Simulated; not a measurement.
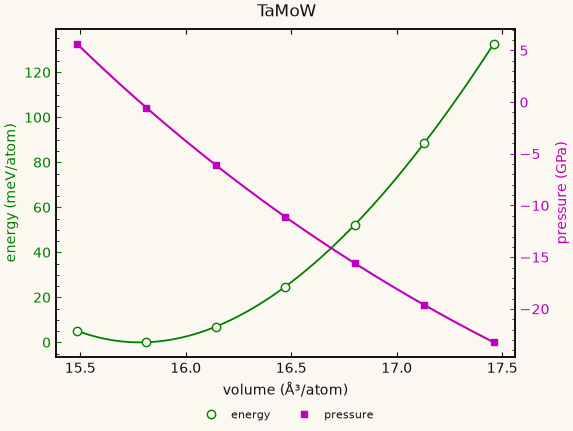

**Figure.** Energy and pressure against volume for TaMoW, space group Fmm2 (No. 42).

A third-order Birch–Murnaghan fit gives V0 = 15.78 Å³/atom, B0 = 284 GPa and B′ = 4.2. The energy is 5 meV/atom at volume 15.48 Å³/atom and 133 meV/atom at 17.46 Å³/atom; the lowest computed point is at volume 15.81 Å³/atom (0 meV/atom), and no other minimum shows. The pressure falls from 5.66 GPa at volume 15.48 Å³/atom to −23.24 GPa at 17.46 Å³/atom, and changes sign near 15.78 Å³/atom.

Method: plane-wave DFT, no spin polarisation; energies at scaled volumes of the given cell, shape and fractions fixed, counted from the fit's minimum, third-order Birch-Murnaghan fit. Level: LDA.

k mesh 10×10×10; occupations Fermi–Dirac; smearing width 0.05 eV; potentials built-in PAW; wave cutoff 420 eV; density cutoff 1680 eV.

Cell as given: a = 7.124 Å, b = 6.934 Å, c = 2.791 Å, α = 82.38°, β = 74.76°, γ = 22.86°; 3 atoms.

Caveats: the atomic fractions, and in a volume scan the shape, are frozen while scaling, which makes layered, chain and framework solids too stiff.

Time and hardware: a run of the LDA equation of state behind this (3 atoms in its input) needed 1.9 min of wall time on 2 threads of Arm Neoverse N1. The host was shared with other jobs. The program was a development build.
